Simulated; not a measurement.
## Energy of Ag along a strain of the cell

System: Ag (1 atom in the cell).
Method: DFT, PBE, all-electron PAW with datasets made for the crystal, scalar-relativistic, no spin polarisation.

The 6 runs differ only in the geometry, by a strain of the cell at fixed fractional positions. Against run 4, the strain is εxx = −0.01 η, εxy = η, εxz = η, εyy = −0.01 η, εyz = η and εzz = −0.01 η. The structure derives from an entry of the Crystallography Open Database.

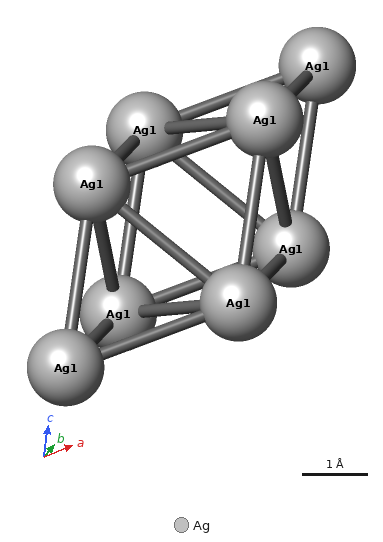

Figure 1. The structure of run 4 (ball-and-stick view of the reduced cell, seen slightly off an axis; atoms are numbered from 1 in the order of the input).

### Input of run 4
```yaml
crystal:
  lattice:
    - [0.020431, 2.0533155, 2.0533155]
    - [2.0533155, 0.020431, 2.0533155]
    - [2.0533155, 2.0533155, 0.020431]
  atoms:
    - { symbol: Ag, position: [0.0, 0.0, 0.0] }
kpoints:
  mp_grid: { grid: [15, 15, 15] }
scf:
  occupations: { method: fermi_dirac, width: 0.05 }
hamiltonian:
  xc: pbe
  pseudopotentials: { kind: all_electron, datasets: crystal }
output:
  forces: true
  stress: true
  eigenvalues: true
  efg: { contact_densities: true }
```

Command:
```bash
dft run input.yaml --threads 1 --pin off --max-ram 3072MiB --backend cpu --events-out ev --progress --plain --runs-dir out
```

Run 2 differs from it as follows:
```diff
-    - [0.020431, 2.0533155, 2.0533155]
-    - [2.0533155, 0.020431, 2.0533155]
-    - [2.0533155, 2.0533155, 0.020431]
+    - [-0.040862, 2.022669, 2.022669]
+    - [2.022669, -0.040862, 2.022669]
+    - [2.022669, 2.022669, -0.040862]
```

### Results, with one run withheld

```csv
run,strain parameter η (%),"free energy per atom, from the lowest run given (meV)",pressure (GPa)
1,−1.9901,4.70,4.95
2,−1.4926,?,?
3,−0.9951,0.00,4.58
4,0.0000,0.00,4.58
5,0.4975,1.73,4.71
6,0.9951,5.16,4.94
```

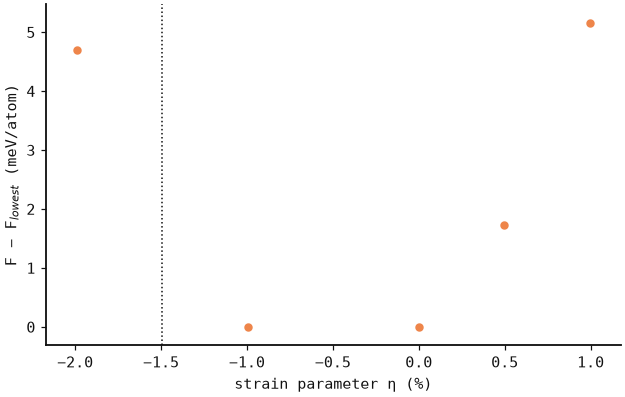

Figure 2. Free energy per atom of the runs given; the dotted line marks run 2.

Fit the runs given and predict run 2.

A cubic polynomial in the coordinate, fitted to the 5 runs given, misses them by at most 0.08 meV per atom. With x = η + 0.2985, it reads F = −0.57171 + 0.87034 x + 2.5712 x² + 0.12784 x³ (meV per atom). At run 2 it gives 1.84 meV per atom, and the run itself gives 1.62. The fit has its minimum at η = −0.4699 %.

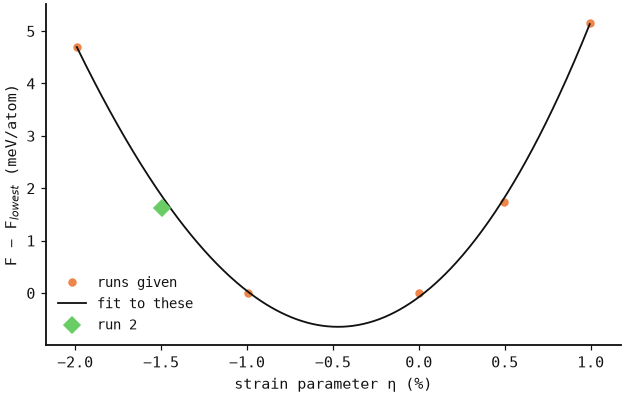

Figure 3. The fit and the withheld run.

### Output, shortened to warnings, some set-up lines, iterations and results (run 2)
```
Basis set: ecut = 260 eV, 169 PW (Γ), exchange–correlation on 32×32×32 points (8 copies of the dense FFT grid, shifted against one another)
Symmetry: 12 space group operations
k-points: 344 of 3375
Initial density: superposition of atomic densities (neutral atoms: chi_scale 0, normalization atom)
[...]
SCF iter   1: F=—  HF=-144656.566237 eV  |F-HF|=—  |Δ(HF+E_count)|=         —  Δρ=7.70e-2  dr2=1.04e0  ethr=9.38e-3  ⟨swp⟩=2.2  Hψ=20158  notcnv=0
SCF iter   2: F=—  HF=-144656.322143 eV  |F-HF|=—  |Δ(HF+E_count)|=   2.44e-1  Δρ=1.47e-2  dr2=2.49e-2  ethr=2.25e-4  ⟨swp⟩=2.1  Hψ=16687  notcnv=0  defer=16
SCF iter   3: F=—  HF=-144656.287972 eV  |F-HF|=—  |Δ(HF+E_count)|=   3.42e-2  Δρ=6.94e-3  dr2=9.08e-3  ethr=2.25e-4  ⟨swp⟩=3.1  Hψ=8961  notcnv=0
SCF iter   4: F=—  HF=-144656.285355 eV  |F-HF|=—  |Δ(HF+E_count)|=   2.62e-3  Δρ=2.05e-3  dr2=7.83e-4  ethr=8.26e-5  ⟨swp⟩=2.0  Hψ=5457  notcnv=0  defer=1
SCF iter   5: F=—  HF=-144656.285834 eV  |F-HF|=—  |Δ(HF+E_count)|=   4.79e-4  Δρ=4.65e-4  dr2=4.03e-5  ethr=7.12e-6  ⟨swp⟩=2.0  Hψ=5530  notcnv=0
SCF iter   6: F=—  HF=-144656.285818 eV  |F-HF|=—  |Δ(HF+E_count)|=   1.58e-5  Δρ=1.32e-4  dr2=3.25e-6  ethr=3.67e-7  ⟨swp⟩=2.0  Hψ=7856  notcnv=0  defer=1
SCF iter   7: F=—  HF=-144656.285817 eV  |F-HF|=—  |Δ(HF+E_count)|=   9.70e-7  Δρ=2.24e-5  dr2=9.16e-8  ethr=2.96e-8  ⟨swp⟩=2.0  Hψ=5385  notcnv=0
SCF iter   8: F=-144656.285817 eV  HF=-144656.285817 eV  |F-HF|=3.49e-10  |Δ(HF+E_count)|=   2.29e-8  Δρ=2.18e-6  dr2=8.13e-10  ethr=8.33e-10  ⟨swp⟩=2.0  Hψ=5383  notcnv=0
SCF 1 converged in 8 iterations: F = -144656.285822 eV  dr2 = 8.13e-10
  Residual-converged pass: ⟨swp⟩=3.0  Hψ=7250  notcnv=0  max |occ|·‖R‖ = 3.7e-6 eV (tolerance 3.7e-6 eV)  dr2=1.00e-9  dr2_onsite=5.55e-10  max |Δocc| = 2.8e-9
SCF converged after 8 iterations
Free energy (F): -144656.285822 eV
Harris-Foulkes:  -144656.285822 eV  (|F-HF|=3.49e-10)
Internal energy: -144656.283002 eV  (E = F + TS)
E sigma→0 (E₀):  -144656.284412 eV
Entropy (-TS):   -0.002820 eV (-2.820 meV/atom)
Past the cutoff: the bands carry plane waves up to 1.75 times it, of which those up to 1.5 times it add -0.000370 eV an atom, each by itself; the spheres take 0.000433 eV an atom off the energy for waves past 1.75 times it
By the cutoff:   a pressure is off by up to 0.010 GPa (1.2 times the spheres' own share and the shells' term, over an atom's volume, and 0.004 GPa: a bound that held against runs at twice the plane waves)
Past the cutoffs: a stress includes 0.0031 GPa for waves and charges beyond them, in addition to the slope of what the spheres take
In the spheres:  the bands' charges fall short by 4.5e-7 e at most (sound up to 1e-3), those of shells solved beside the bands by 2.8e-7 e (sound up to 5e-4)
Fermi energy:    18.923234 eV
--- Per-component energies (eV) ---
  E_band       = 159.256749
  E_kinetic    = 130.211494
  E_local      = -1761.017763  (includes V_loc(G=0)·N_el)
  E_nonlocal   = 280.266247
  E_hartree    = 933.860098
  E_xc         = -53.600238
  E_vxc        = -63.614025  (∫ρ·V_xc dr)
  E_paw        = -146616.205142  (= ΣΔE_a)
  E_vpaw       = -5640.778611  (= ΣTr[D̂ρ^β])
  E_ewald      = -2916.265135
  E_smearing   = -0.002820  (= −TS)
  E_closure    = 5346.467436  (closes the sum)
  Σ components = -144656.285822   (vs F -144656.285822, Δ=0.00e0)
  The terms above E_closure are by the made datasets' own strengths, without shells solved beside the bands.
--- Forces (eV/Å), atoms counted from 1 ---
  atom   1  Ag     0.00000000     0.00000000     0.00000000
  max |Σ_I F_I| component: 8.22e-33 eV/Å
--- Stress (GPa, compression-positive) ---
        4.733848       0.659928       0.659928
        0.659928       4.733848       0.659928
        0.659928       0.659928       4.733848
  P = ⅓ Tr σ = 4.7338 GPa (47.338 kbar)
  It holds what live shells' own plane waves past their cutoff add
--- PAW observables at the nuclei: V_zz in 10²¹ V/m², potentials from the cell's mean, atoms counted from 1 ---
  atom   1  Ag V_zz =    +0.186052   η = 0.0000   by run symmetry: allowed
            electrostatic potential = -7483.136176 V   contact ρ = 948417.439392 e/Å³
```

The program warns: the field gradients leave out spin–orbit coupling.

Cost: 6 timed runs behind this took 14 to 15 s of wall time each (median 15 s), on one thread of Arm Neoverse V1. The hosts were shared, so the times are rough. The program was a development build.
